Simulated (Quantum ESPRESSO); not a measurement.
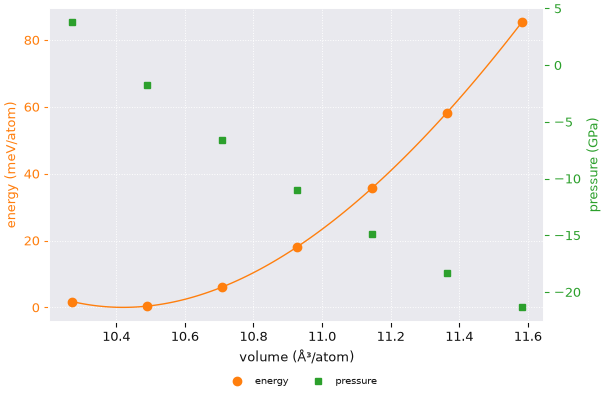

The plot gives the computed energy and pressure against volume for CoSi, space group P2_13 (No. 198).

Cell as given: a = 4.438 Å, b = 4.438 Å, c = 4.438 Å, α = 90.00°, β = 90.00°, γ = 90.00°; 8 atoms.

Computed with Quantum ESPRESSO 7.5: plane-wave DFT, collinear spins; energies at scaled volumes of the given cell, shape and fractions fixed, counted from the fit's minimum, third-order Birch-Murnaghan fit. Level: Q2D, collinear spin.

| setting | value |
| --- | --- |
| k mesh | 3×3×3 |
| occupations | Fermi–Dirac |
| smearing width | 0.05 eV |
| potentials | PseudoDojo 0.4.1 SR PBE standard |
| wave cutoff | 1306 eV |
| density cutoff | 5225 eV |

> What equilibrium volume and bulk modulus follow from the curve?

A third-order Birch–Murnaghan fit gives V0 = 10.42 Å³/atom, B0 = 256 GPa and B′ = 4.6.

> How does the pressure vary with volume?

It falls from 3.77 GPa at volume 10.27 Å³/atom to −21.35 GPa at 11.58 Å³/atom, and changes sign near 10.42 Å³/atom.

Caveats: coarse k mesh; potentials made for another functional; the atomic fractions, and in a volume scan the shape, are frozen while scaling, which makes layered, chain and framework solids too stiff.

The Q2D equation of state behind this (8 atoms in its input) took 15 min of wall time on one thread of Arm Neoverse V1. The command was `OMP_NUM_THREADS=1 pw.x -in pw.in > pw.out`. The host was shared with other jobs, which can slow a run.
